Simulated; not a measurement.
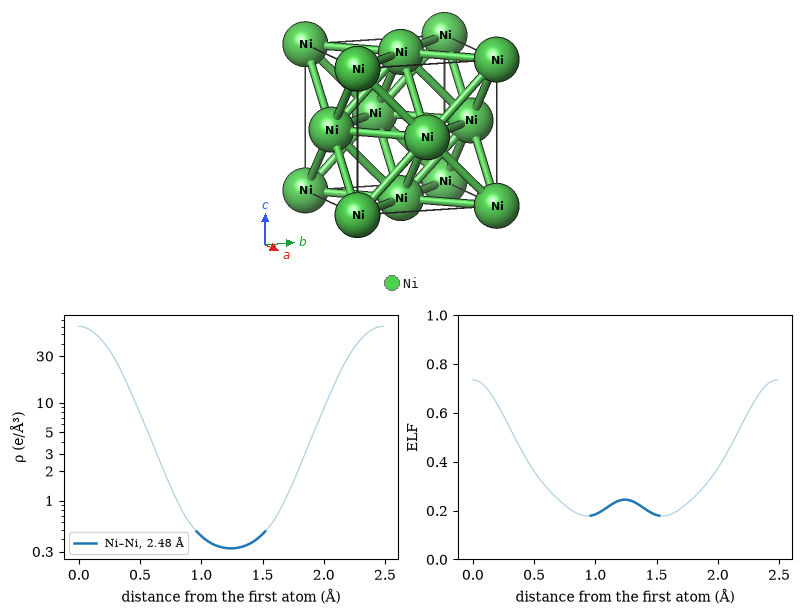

Figure 1: Ni. Valence electron density and ELF along straight lines between neighbouring atoms. Thin, pale parts lie inside the atomic spheres. The structure is drawn too.

Space group Fm-3m; spin-polarised.

These are results of an electronic-structure code, DFT, PBE, PAW with the program's default frozen-core files, scalar-relativistic, not measurements.

The density is the valence pseudo-density of a PAW calculation; it isn't the true density close to the nuclei.

```yaml
crystal:
  lattice:
    - [3.51217, 0.00000, 0.00000]
    - [0.00000, 3.51217, 0.00000]
    - [0.00000, 0.00000, 3.51217]
  atoms:
    - { symbol: Ni, position: [0.00000, 0.00000, 0.00000] }
    - { symbol: Ni, position: [0.50000, 0.50000, 0.00000] }
    - { symbol: Ni, position: [0.50000, 0.00000, 0.50000] }
    - { symbol: Ni, position: [0.00000, 0.50000, 0.50000] }
```

What can be read from the curves?

Answer. Ni–Ni (2.48 Å): ρ at the midpoint is about 0.32 e/Å³; the ELF is about 0.25 at the midpoint (no localised pair shows between them).

The run behind this needed 8.4 s of wall time on one thread of Arm Neoverse V2, with a peak memory of 0.38 GiB. Command: `dft run input.yaml --threads 1 --pin off --max-ram 3072MiB --backend cpu --events-out ev --progress --plain --runs-dir out`. The host was shared, so the time is rough. The program was a development build.
